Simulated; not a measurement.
**Run report: Ta8H, geometry relaxation (part 2 of 2)**

The same run, continued: Ta8H (slab, 9 atoms in the cell); DFT PBE+D3(BJ), scalar-relativistic, plane waves, PAW, no spin polarisation; cutoff 420 eV, 6×6×1 k-mesh, Gaussian smearing of 0.1 eV. The structure derives from an entry of the Crystallography Open Database. The input holds or restrains some coordinates. It belongs to a series of runs on one base structure; here: H over the place (0/6, 2/6) of the surface cell, its height relaxed.

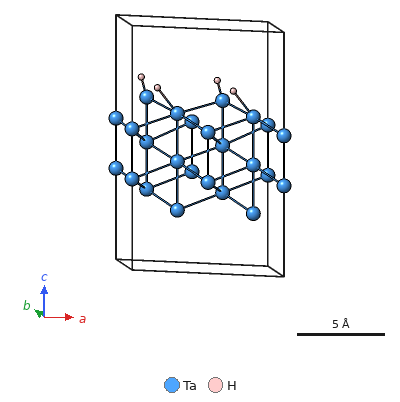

**Figure 1.** The geometry at step 3 of the log (ball-and-stick view of the 2 × 1 repeat of the cell, with the vacuum cut short, seen slightly off an axis).

```
SCF converged after 4 iterations
Free energy (F): -79470.928622 eV
Harris-Foulkes:  -79470.928622 eV  (|F-HF|=9.94e-9)
Internal energy: -79470.870833 eV  (E = F + TS)
E sigma→0 (E₀):  -79470.899727 eV
Entropy (-TS):   -0.057789 eV (-6.421 meV/atom)
Fermi energy:    3.141895 eV
Dipole field:    D = -0.029405 V/Å  (p = -0.077867 e·Å, saw-weighted, corrected)
Work function:   Φ+ = 4.1091 eV   Φ− = 3.3553 eV
Levels:          The Fermi level and band energies are counted from a zero that moves with the ramp; work functions are not
--- Per-component energies (eV) ---
  E_band       = -2457.542125
  E_kinetic    = 2935.244449
  E_local      = -118121.772566  (includes V_loc(G=0)·N_el)
  E_nonlocal   = 124.378985
  E_hartree    = 57572.747111
  E_xc         = -1750.158631
  E_vxc        = -1635.286605  (∫ρ·V_xc dr)
  E_paw        = -67173.733262  (= ΣΔE_a)
  E_vpaw       = -904.034641  (= ΣTr[D̂ρ^β])
  E_aug_tail   = 0.000060  (compensation charges beyond the density's cutoff)
  E_efield     = 0.001145  (sawtooth field / dipole correction)
  E_vefield    = -1.556415  (∫n·V_field dr)
  E_ewald      = 46946.040386
  E_disp       = -3.618511  (pairwise vdW)
  E_smearing   = -0.057789  (= −TS)
  E_closure    = 0.000000  (closes the sum)
  Σ components = -79470.928622   (vs F -79470.928622, Δ=0.00e0)
--- Forces (eV/Å), atoms counted from 1 ---
  atom   1  Ta     0.01528561     0.01009119     1.76864057
  atom   2  Ta     0.05120601    -0.01958067    -0.10116039
  atom   3  Ta    -0.00677508     0.09012572    -1.12754867
  atom   4  Ta     0.05978091    -0.01800621    -0.74982464
  atom   5  Ta    -0.05251752     0.09904159    -0.11694575
  atom   6  Ta    -0.14635970    -0.13903029    -0.34490384
  atom   7  Ta    -0.02063889    -0.96696480     0.88796265
  atom   8  Ta     0.14319725    -0.81426165    -0.19686433
  atom   9  H     -0.04318101     1.75857483    -0.01931030
  max |Σ_I F_I| component: 4.53e-5 eV/Å
--- Band table (eV; the first three rows and the last of 20) ---
  k-point 0: bands = ["-64.7271", "-64.3068", "-64.2366", "-64.2165", "-63.8883", "-63.8413", "-63.7934", "-63.6993", "-31.4301", "-31.2246", "-31.2170", "-31.2014", "-31.0435", "-31.0295", "-30.9514", "-30.9438", "-30.9311", "-30.9162", "-30.9116", "-30.6802", "-30.6034", "-30.5980", "-30.5934", "-30.5872", "-30.2679", "-30.2595", "-30.1529", "-30.1185", "-30.1139", "-30.0002", "-29.9696", "-29.9618", "-4.3792", "-3.0019", "-1.2119", "-0.4364", "-0.4239", "0.3197", "0.7643", "0.9078", "1.1783", "1.4267", "1.5400", "1.5563", "1.8244", "1.8374", "1.9096", "2.1717", "2.3522", "2.5143", "2.6059", "2.9143", "2.9338", "3.2005", "3.4033", "3.4931", "3.8835", "4.5255", "5.0938", "5.5155", "5.5284", "5.7250", "6.3712"]
  k-point 1: bands = ["-64.7266", "-64.3034", "-64.2361", "-64.2155", "-63.8899", "-63.8440", "-63.7897", "-63.7046", "-31.4388", "-31.2413", "-31.2385", "-31.2183", "-31.1363", "-31.0928", "-30.9614", "-30.9426", "-30.9232", "-30.8338", "-30.8256", "-30.6898", "-30.6040", "-30.5974", "-30.5531", "-30.4840", "-30.2792", "-30.2495", "-30.1757", "-30.1321", "-30.1127", "-30.0308", "-29.9817", "-29.9609", "-3.9794", "-2.7070", "-1.1957", "-0.3157", "-0.2099", "0.0843", "0.3712", "0.8546", "0.9324", "1.0845", "1.4371", "1.5771", "1.7520", "1.9841", "2.0387", "2.2027", "2.3798", "2.7466", "2.8032", "2.9995", "3.1005", "3.3293", "3.5154", "3.7793", "4.0806", "4.5102", "5.0974", "5.2882", "5.4061", "5.4636", "6.1924"]
  k-point 2: bands = ["-64.7258", "-64.2968", "-64.2353", "-64.2130", "-63.8930", "-63.8495", "-63.7803", "-63.7171", "-31.4591", "-31.2932", "-31.2875", "-31.2324", "-31.2174", "-31.0595", "-31.0058", "-30.9637", "-30.8934", "-30.8123", "-30.7477", "-30.6565", "-30.5791", "-30.5514", "-30.4854", "-30.3854", "-30.3122", "-30.2705", "-30.2274", "-30.1542", "-30.1144", "-30.0634", "-29.9677", "-29.9575", "-2.8959", "-1.9633", "-1.1977", "-0.4954", "-0.2673", "-0.0095", "0.3114", "0.4339", "0.6542", "1.3198", "1.4043", "1.5148", "1.7285", "1.9177", "2.0491", "2.1391", "2.2924", "2.6743", "2.9141", "3.0724", "3.2846", "3.4787", "3.6551", "3.9179", "4.2877", "4.5743", "4.8161", "4.9874", "5.2197", "5.4679", "5.6243"]
  k-point 19: bands = ["-64.7253", "-64.2935", "-64.2349", "-64.2116", "-63.8945", "-63.8524", "-63.7737", "-63.7252", "-31.4683", "-31.3258", "-31.3034", "-31.2644", "-31.2053", "-31.0615", "-30.9767", "-30.9415", "-30.8858", "-30.8534", "-30.7189", "-30.6535", "-30.5711", "-30.5645", "-30.4527", "-30.3889", "-30.2852", "-30.2571", "-30.2205", "-30.2040", "-30.1203", "-30.0582", "-29.9603", "-29.9517", "-1.9001", "-1.3988", "-1.2562", "-0.9671", "-0.7062", "-0.1260", "0.4328", "0.6208", "1.0774", "1.1308", "1.5115", "1.6689", "1.7678", "1.8624", "1.9493", "2.2160", "2.2374", "2.4336", "2.5172", "2.6817", "2.8201", "3.4391", "3.6753", "3.8915", "4.2769", "4.4936", "4.7866", "4.9632", "5.3637", "5.6587", "5.7984"]
--- Relaxed structure (5 steps of the walk, 5 accepted, 0 SCFs on fresh bases) ---
  F+E_penalty+E_count = -79470.92862193 eV   max|allowed force component| = 1.931e-2 eV/Å
  atoms:
    - { symbol: Ta, position: [0.6666666667, 0.3333333333, 0.33153941899999995] }
    - { symbol: Ta, position: [0.3333333333, 0.6666666667, 0.36852683149999993] }
    - { symbol: Ta, position: [0.0, 0.0, 0.40551424379999995] }
    - { symbol: Ta, position: [0.6666666667, 0.3333333333, 0.44250165619999987] }
    - { symbol: Ta, position: [0.3333333333, 0.6666666667, 0.4762660037999999] }
    - { symbol: Ta, position: [0.0, 0.0, 0.5198566659999999] }
    - { symbol: Ta, position: [0.6666666667, 0.3333333333, 0.5522688406999999] }
    - { symbol: Ta, position: [0.3333333333, 0.6666666667, 0.5789370639999999] }
    - { symbol: H, position: [0.33333333330000003, 1.0, 0.6141520540707522] }
```

### Trajectory as extended XYZ (Å, eV, eV/Å), 5 frames, from step=1 to step=5
```
9
Lattice="4.6456 0.0000 0.0000 -2.3228 4.0232 0.0000 0.0000 0.0000 25.6380" Properties=species:S:1:pos:R:3:forces:R:3 step=1 energy=-79470.72737
Ta    2.3228    1.3411    8.5000    0.0306  -0.0193   1.7930
Ta    0.0000    2.6821    9.4483    0.0122  -0.0173  -0.1082
Ta    0.0000    0.0000   10.3966   -0.0091   0.1128  -1.1796
Ta    2.3228    1.3411   11.3448    0.0727  -0.0166  -0.7620
Ta    0.0000    2.6821   12.2105   -0.0305   0.0684  -0.1369
Ta    0.0000    0.0000   13.3281   -0.0917  -0.2207  -0.3227
Ta    2.3228    1.3411   14.1591   -0.0929  -0.8832   0.9916
Ta    0.0000    2.6821   14.8428   -0.5243   0.5499   0.6708
H    -0.7743    4.0232   16.1428    0.6328   0.4259  -0.9463
9
Lattice="4.6456 0.0000 0.0000 -2.3228 4.0232 0.0000 0.0000 0.0000 25.6380" Properties=species:S:1:pos:R:3:forces:R:3 step=2 energy=-79470.87292
Ta    2.3228    1.3411    8.5000    0.0278  -0.0059   1.7782
Ta    0.0000    2.6821    9.4483    0.0293  -0.0185  -0.1037
Ta    0.0000    0.0000   10.3966   -0.0076   0.1060  -1.1553
Ta    2.3228    1.3411   11.3448    0.0669  -0.0199  -0.7586
Ta    0.0000    2.6821   12.2105   -0.0437   0.0869  -0.1324
Ta    0.0000    0.0000   13.3281   -0.1189  -0.1960  -0.3345
Ta    2.3228    1.3411   14.1591   -0.0753  -0.9595   1.0025
Ta    0.0000    2.6821   14.8428   -0.2785   0.0235   0.2345
H    -0.7743    4.0232   15.9478    0.4000   0.9832  -0.5288
9
Lattice="4.6456 0.0000 0.0000 -2.3228 4.0232 0.0000 0.0000 0.0000 25.6380" Properties=species:S:1:pos:R:3:forces:R:3 step=3 energy=-79470.92204
Ta    2.3228    1.3411    8.5000    0.0199   0.0051   1.7709
Ta    0.0000    2.6821    9.4483    0.0444  -0.0195  -0.1021
Ta    0.0000    0.0000   10.3966   -0.0069   0.0961  -1.1363
Ta    2.3228    1.3411   11.3448    0.0616  -0.0182  -0.7536
Ta    0.0000    2.6821   12.2105   -0.0502   0.0955  -0.1244
Ta    0.0000    0.0000   13.3281   -0.1375  -0.1612  -0.3426
Ta    2.3228    1.3411   14.1591   -0.0442  -0.9757   0.9416
Ta    0.0000    2.6821   14.8428   -0.0090  -0.5155  -0.0688
H    -0.7743    4.0232   15.8103    0.1219   1.4935  -0.1845
9
Lattice="4.6456 0.0000 0.0000 -2.3228 4.0232 0.0000 0.0000 0.0000 25.6380" Properties=species:S:1:pos:R:3:forces:R:3 step=4 energy=-79470.92862
Ta    2.3228    1.3411    8.5000    0.0154   0.0101   1.7686
Ta    0.0000    2.6821    9.4483    0.0511  -0.0195  -0.1012
Ta    0.0000    0.0000   10.3966   -0.0068   0.0902  -1.1275
Ta    2.3228    1.3411   11.3448    0.0600  -0.0183  -0.7496
Ta    0.0000    2.6821   12.2105   -0.0527   0.0995  -0.1164
Ta    0.0000    0.0000   13.3281   -0.1466  -0.1390  -0.3446
Ta    2.3228    1.3411   14.1591   -0.0198  -0.9676   0.8878
Ta    0.0000    2.6821   14.8428    0.1428  -0.8139  -0.1970
H    -0.7743    4.0232   15.7456   -0.0433   1.7585  -0.0198
9
Lattice="4.6456 0.0000 0.0000 -2.3228 4.0232 0.0000 0.0000 0.0000 25.6380" Properties=species:S:1:pos:R:3:forces:R:3 step=5 energy=-79470.92862
Ta    2.3228    1.3411    8.5000    0.0153   0.0101   1.7686
Ta    0.0000    2.6821    9.4483    0.0512  -0.0196  -0.1012
Ta    0.0000    0.0000   10.3966   -0.0068   0.0901  -1.1275
Ta    2.3228    1.3411   11.3448    0.0598  -0.0180  -0.7498
Ta    0.0000    2.6821   12.2105   -0.0525   0.0990  -0.1169
Ta    0.0000    0.0000   13.3281   -0.1464  -0.1390  -0.3449
Ta    2.3228    1.3411   14.1591   -0.0206  -0.9670   0.8880
Ta    0.0000    2.6821   14.8428    0.1432  -0.8143  -0.1969
H    -0.7743    4.0232   15.7456   -0.0432   1.7586  -0.0193
```

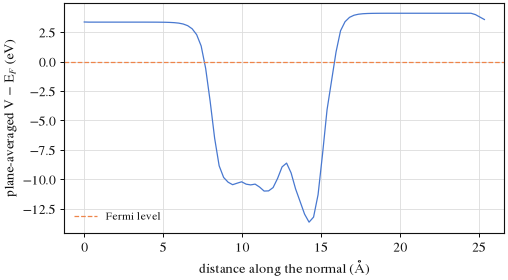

**Figure 2.** Plane average of the electrostatic potential energy of an electron across the cell, from the Fermi level. The vacuum level lies 4.11 eV above the Fermi level on the upper side and 3.36 eV on the lower.

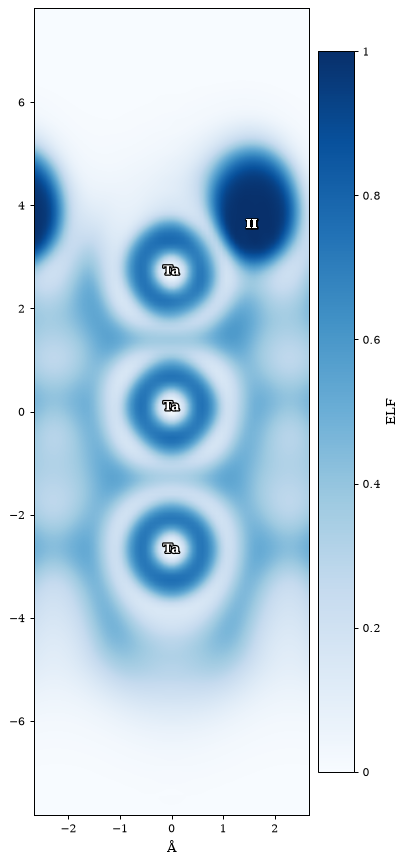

**Figure 3.** Electron localisation function on the (100) plane of the calculation cell, a cut from vacuum to vacuum. The section cuts through Ta and H sites. Ta–H (1.79 Å): the ELF climbs to about 1 towards the hydrogen, as it does in any bond to H. Ta–Ta (2.63 Å): the ELF is about 0.35 at the midpoint (no shared electron pair). Ta–Ta (2.76 Å): the ELF is about 0.35 at the midpoint (no shared electron pair). The strong features right at Ta lie inside the PAW spheres (semicore, d or f shells) and say nothing about bonding. In a PAW calculation such maps are meaningful between the atoms, not at the nuclei.

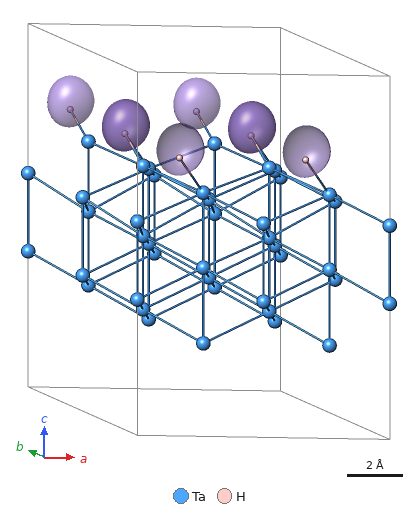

**Figure 4.** Isosurface of the ELF at 0.75 (purple), seen slightly off an axis. Only the valence region is drawn (cores and ρ < 0.01 e/Å³ removed). Sticks mark near contacts. Along the contacts the grid gives the following. Ta–H (1.79 Å): the ELF climbs to about 1 towards the hydrogen. Ta–Ta (2.63 Å): the ELF is about 0.35 at the midpoint; no localised pair between them.

The run was set up as follows.

### Input file
```yaml
crystal:
  lattice:
    - [4.6456161668, 0.0, 0.0]
    - [-2.3228080834, 4.0232216167, 0.0]
    - [0.0, 0.0, 25.6379770039]
  atoms:
    - { symbol: Ta, position: [0.6666666667, 0.3333333333, 0.331539419] }
    - { symbol: Ta, position: [0.3333333333, 0.6666666667, 0.3685268315] }
    - { symbol: Ta, position: [0.0, 0.0, 0.4055142438] }
    - { symbol: Ta, position: [0.6666666667, 0.3333333333, 0.4425016562] }
    - { symbol: Ta, position: [0.3333333333, 0.6666666667, 0.4762660038] }
    - { symbol: Ta, position: [0.0, 0.0, 0.519856666] }
    - { symbol: Ta, position: [0.6666666667, 0.3333333333, 0.5522688407] }
    - { symbol: Ta, position: [0.3333333333, 0.6666666667, 0.578937064] }
    - { symbol: H, position: [0.3333333333, 1.0, 0.6296430928] }
basis:
  ecutwfc: 420
kpoints:
  mp_grid: { grid: [6, 6, 1] }
hamiltonian:
  xc: pbe
  dispersion: d3bj
scf:
  occupations: { method: gaussian, width: 0.1 }
output:
  forces: true
  eigenvalues: true
  write_density: true
  write_potential: true
  elf: true
  volumetric_format: npy
relax:
  adjacent_minimum: "off"
  f_tol: 0.02
  max_steps: 25
  constraints: [{ sites: [0, 1, 2, 3, 4, 5, 6, 7] }, { site: 8, fix: xy }]
efield:
  axis: 3
  dipole_correction: true
  ramp_width: 0.04
```

Command:
```bash
dft run input.yaml --threads 2 --pin off --max-ram 5120MiB --backend cpu --events-out ev --progress --plain --runs-dir out
```

### Summary

| quantity | value |
| --- | --- |
| outcome | converged under the restraints of the input |
| electrons treated | 105 |
| free energy | −79470.9286 eV |
| work function, top face | 4.11 eV |
| work function, bottom face | 3.36 eV |
| Fermi energy | 3.142 eV |
| gap on the k-point mesh | none (metallic) |
| final volume | 479.18 Å³ |
| work function (upper face) | 4.11 eV |
| largest force (length of the vector) at the end, held atoms and coordinates included | 1.769 eV/Å |
| hardware | 2 threads of Intel Xeon @ 2.50GHz (Skylake/Cascade Lake), 96 GiB of memory available, shared host |
| wall time | 2.8 min (CPU time 5.6 min) |
| peak memory | 1 GiB |

### Notes

Spin–orbit coupling is left out, which matters for Ta.
